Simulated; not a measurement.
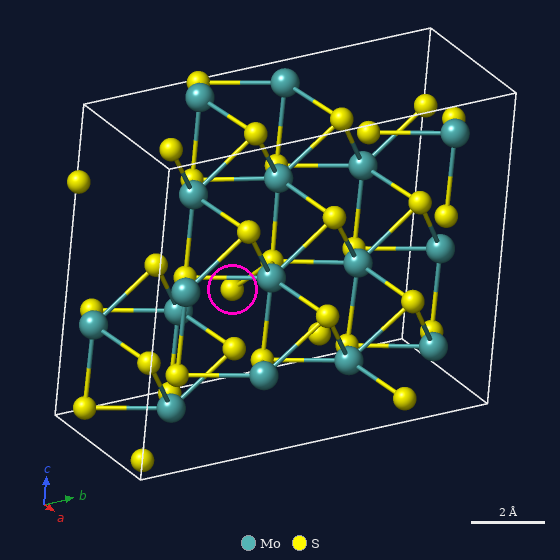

The image is a ball-and-stick drawing of a crystal, viewed from a general direction. The parallelepiped is the supercell. The host is MoS2, in a cell of 39 sites, and the cell is neutral. A ring marks the defect's site.

**Name the defect and give its surroundings.**

An interstitial sulfur atom. It is bonded to one S at about 1.9 Å. Some metal-metal contacts may not be counted.

The atoms were relaxed in the host's cell with the program, DFT PBE, scalar-relativistic, plane waves, PAW.

The PBE relaxation behind this (40 atoms in its input) took 4.3 min of wall time on 4 threads of AMD EPYC 7R43 (Zen 3), with a peak memory of 3.4 GiB. The machine was shared with other jobs. The program was a development build.
